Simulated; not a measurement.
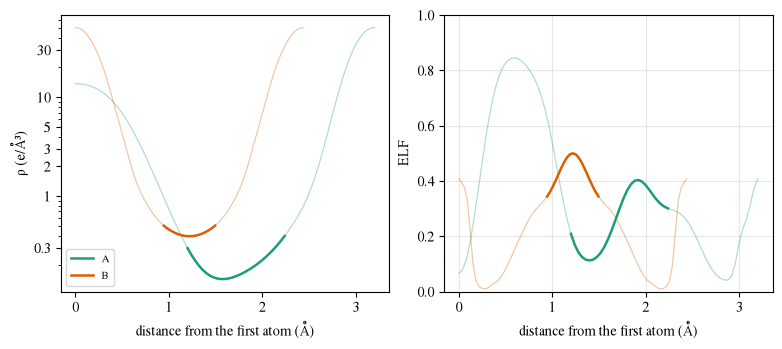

Figure 1: GdGa₂. Valence pseudo-density and ELF along straight lines between neighbouring atoms. Thin, pale parts lie inside the atomic spheres.

Space group P6/mmm; spin-polarised.

All numbers below come from DFT, PBEsol, PAW with the program's default frozen-core files, scalar-relativistic.

In a PAW calculation such maps are meaningful between the atoms, not at the nuclei.

### Which curve belongs to which contact (Ga–Ga and Gd–Ga)? The first atom named is at distance zero.

Curve A: Gd–Ga (3.20 Å): ρ at the midpoint is about 0.15 e/Å³; the ELF is about 0.20 at the midpoint; no shared electron pair shows on this line. Curve B: Ga–Ga (2.44 Å): ρ at the midpoint is about 0.39 e/Å³; the ELF reaches about 0.50 near the midpoint.

Timing: the run behind this (3 atoms in its input) needed 54 s on 2 threads of Arm Neoverse V1, with a peak memory of 1.3 GiB. The host was shared, and the program was a development build.
